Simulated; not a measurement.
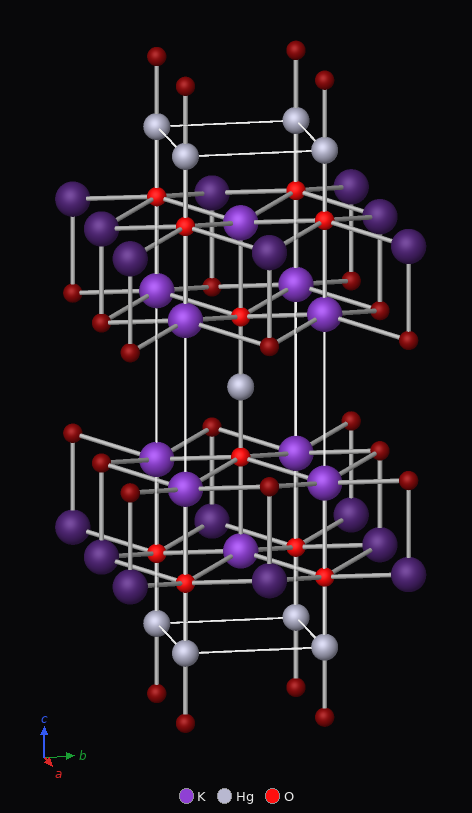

Drawn in the ball-and-stick manner and seen slightly off an axis. The frame is the conventional unit cell; atoms at its boundary are shown with their periodic copies. Atoms outside the box are added where they are bonded to one inside, in fainter colours.

K₂HgO₂, space group I4/mmm (No. 139), a = 3.899 Å, b = 3.899 Å, c = 13.955 Å, α = 90.00°, β = 90.00°, γ = 90.00°. Provenance: a structure as deposited in the Crystallography Open Database. Earlier steps of the study may have refined or changed the cell and positions. The program was used for an electronic-structure calculation on it.

This one geometry was computed with an electronic-structure code (DFT, plane waves, PAW) at six levels of theory: PBE, r2SCAN, PBE with spin-orbit coupling, PBE0, dielectric-dependent PBE0 (fraction 1/eps_inf of PBE) and LDA. It was relaxed beforehand with r2SCAN.

Which level gives the highest pressure at this volume, and what does that say about its equilibrium volume?

Highest: PBE (2.0 GPa) and PBE with spin-orbit coupling (1.8 GPa), which points to the largest equilibrium volume. Lowest, with the smallest volume: LDA (-3.2 GPa). Levels within 0.5 GPa of each other can't be told apart.

How does the band gap change with the level of theory?

LDA: a gap of 2.12 eV, indirect; PBE with spin-orbit coupling: a gap of 2.15 eV, indirect; PBE: a gap of 2.23 eV, indirect; r2SCAN: a gap of 2.49 eV, indirect; PBE0: a gap of 4.15 eV, indirect; dielectric-dependent PBE0 (fraction 1/eps_inf of PBE): a gap of 4.73 eV, indirect.

Collect the results in a table.

| level | cutoff (eV) | k-mesh of the run's cell | gap (eV) | pressure (GPa) |
| --- | --- | --- | --- | --- |
| PBE | 420 | 10×10×10 | 2.23 | 2.0 |
| r2SCAN | 500 | 10×10×10 | 2.49 | 0.0 |
| PBE with spin-orbit coupling | 420 | 10×10×10 | 2.15 | 1.8 |
| PBE0 | 420 | 6×6×6 | 4.15 | 0.3 |
| dielectric-dependent PBE0 (fraction 1/eps_inf of PBE) | 420 | 6×6×6 | 4.73 | -0.2 |
| LDA | 420 | 10×10×10 | 2.12 | -3.2 |

Gaps are taken on the k-mesh, the band path or extra points of each run.

Wall times with 5 atoms in the input, where recorded: LDA single point, 9.8 s; PBE band structure, 11 s; r2SCAN single point, 22 s. They ran on 2 threads (processor not recorded). Launch command: `dft run input.yaml --threads 2 --pin off --max-ram 29491MiB --backend cpu --events-out ev --progress --plain --runs-dir out`. The times give a sense of scale, and aren't a controlled comparison. The program was a development build.
